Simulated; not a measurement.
System: zincblende InAs, space group F-43m, 2 atoms in the primitive cell. The cell is scaled uniformly. LDA, all-electron LAPW, no spin polarisation, no spin-orbit coupling, 8×8×8 k mesh, Fermi-Dirac smearing of 0.05 eV.

At −0.3 GPa the lowest conduction levels at the points plotted lie −0.42 eV (Γ), 0.80 eV (L), 1.42 eV (X) and 1.99 eV (K) above the valence top at Γ.

**How does each level move from −3.3 GPa to 3.9 GPa?**

Γ rises by 0.61 eV, L rises by 0.25 eV, X falls by 0.19 eV and K falls by 0.03 eV. Straight lines through the points have slopes of +84 at Γ, +36 at L, −27 at X and −5 at K (meV per GPa). The lowest is the one at Γ, over the whole range.

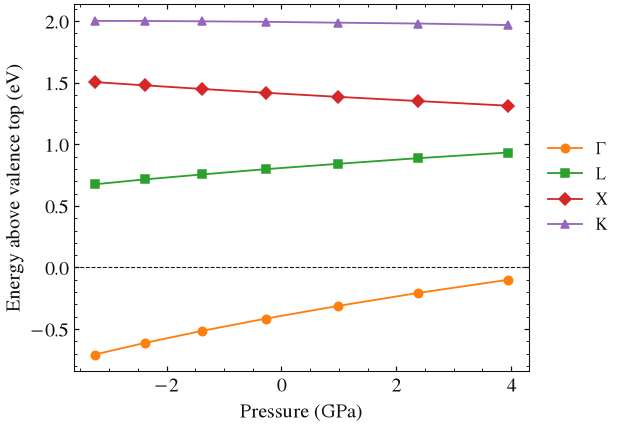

Lowest conduction level at each named k point, counted from the valence-band top at Γ. A negative value at Γ means that the s-like level, then filled, lies under the p-like triplet: the bands are inverted and there is no gap.

| pressure | Γ (eV) | L (eV) | X (eV) | K (eV) | volume (Å³/atom) |
| --- | --- | --- | --- | --- | --- |
| −3.3 GPa | −0.71 | 0.68 | 1.50 | 2.00 | 29.14 |
| −2.4 GPa | −0.61 | 0.72 | 1.48 | 2.00 | 28.59 |
| −1.4 GPa | −0.51 | 0.76 | 1.45 | 2.00 | 28.04 |
| −0.3 GPa | −0.42 | 0.80 | 1.42 | 1.99 | 27.49 |
| 1.0 GPa | −0.31 | 0.84 | 1.39 | 1.99 | 26.94 |
| 2.4 GPa | −0.21 | 0.89 | 1.35 | 1.98 | 26.39 |
| 3.9 GPa | −0.10 | 0.93 | 1.31 | 1.97 | 25.84 |

Spin-orbit coupling is left out, which matters for In and As. Measured InAs has a positive gap at its own volume; this functional understates it.

Timing: 7 timed runs behind this (LDA single point; inputs of 2 atoms) took 29 to 36 s of wall time each (median 33 s), on one thread of Intel Xeon at 2.5 GHz (Skylake/Cascade Lake). Launch command: `dft run input.yaml --threads 1 --pin off --max-ram 3072MiB --backend cpu --events-out ev --progress --plain --runs-dir out`. The hosts were shared with other jobs. The program was a development build.
